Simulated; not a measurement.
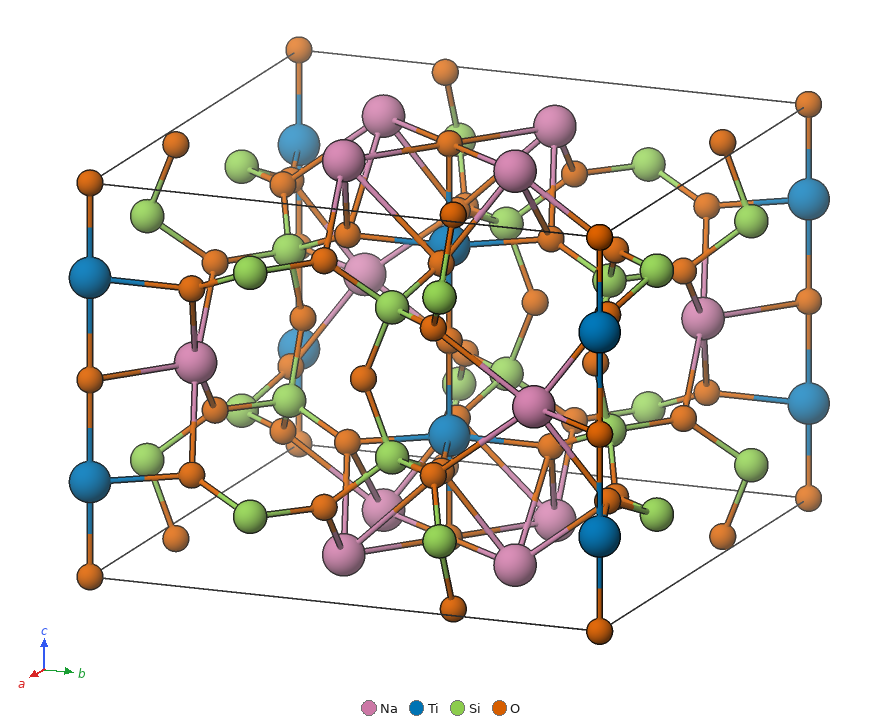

Drawn in the ball-and-stick manner and seen slightly off an axis. The frame is the conventional unit cell; atoms at its boundary are shown with their periodic copies.

The composition is Na2TiSi4O11.

Q: What lies around Ti?

A: Each Ti has six O in a distorted octahedral arrangement.

Q: What is the topology of the bonding, in broad terms?

A: The bonds build a three-dimensional framework.

The model was built from a structure as deposited in the Crystallography Open Database. The atoms were relaxed in a fixed cell with the program, DFT, PBE, plane-wave PAW, scalar-relativistic.

Cost: the run behind this (36 atoms in its input) took 5.2 min on one thread of Intel Xeon 6975P-C (Granite Rapids), with a peak memory of 1.4 GiB. The host was shared, and the program was a development build.
